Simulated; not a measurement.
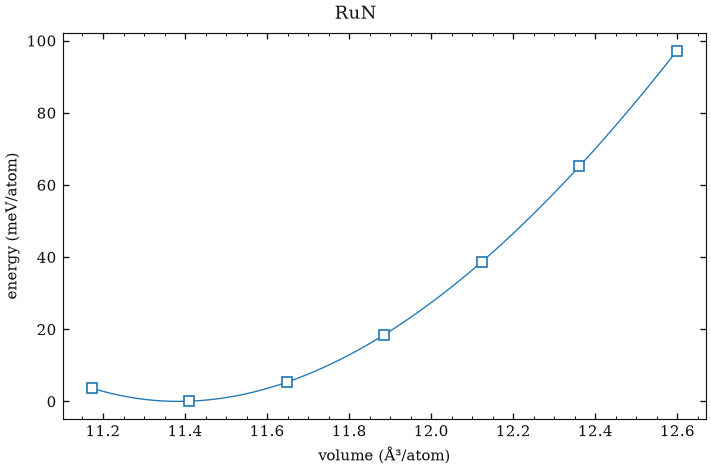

Plotted: energy against volume for RuN, space group F-43m (No. 216).

The given structure:
```
CELL_PARAMETERS angstrom
0.00000 2.28214 2.28214
2.28214 0.00000 2.28214
2.28214 2.28214 0.00000
ATOMIC_POSITIONS crystal
Ru 0.00000 0.00000 0.00000
N 0.25000 0.25000 0.25000
```

How it was computed, with an electronic-structure code: all-electron LAPW DFT, no spin polarisation; energies at scaled volumes of the given cell, shape and fractions fixed, counted from the fit's minimum, third-order Birch-Murnaghan fit. Level: PBEsol.

```tsv
setting	value
k mesh	10×10×10
occupations	Fermi–Dirac
smearing width	0.05 eV
potentials	all electron LAPW, scalar relativistic
program settings	basis error eV/atom 0.001
```

This calculation gives: equilibrium volume 11.38 Å³/atom and bulk modulus 291 GPa.

Now the level changes from PBEsol to LDA. The second calculation uses k mesh 10×10×10. What happens?

The equilibrium volume falls from 11.38 to 11.18 Å³/atom (−1.8 %) and the bulk modulus rises from 291 to 308 GPa (+5.8 %).

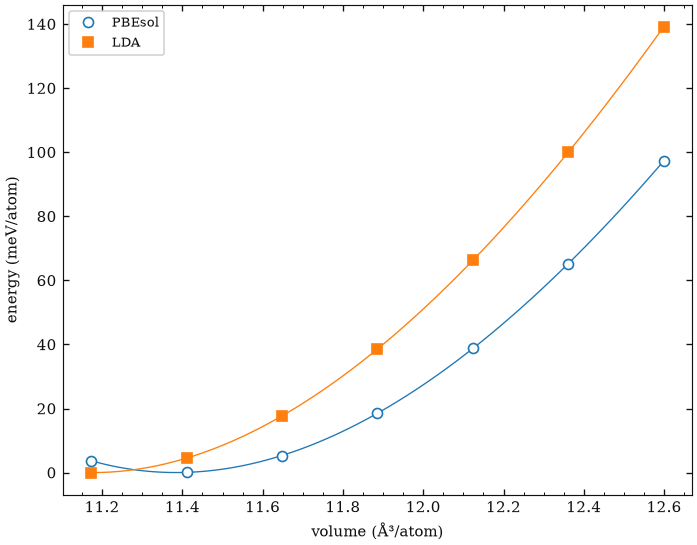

The two results together.

For LDA, limits of the calculation: the fit and the printed pressures may not fully agree, or the minimum may lie near the end of the range.

V0 and the bulk modulus come from third-order Birch–Murnaghan fits.

Wall-clock times with 2 atoms in the input: PBEsol equation of state, 2.2 min; LDA equation of state, 2.4 min. They ran on one thread of Intel Xeon at 2.7 GHz. Each time covers all that its run computed. The hosts were shared, and the program was a development build.
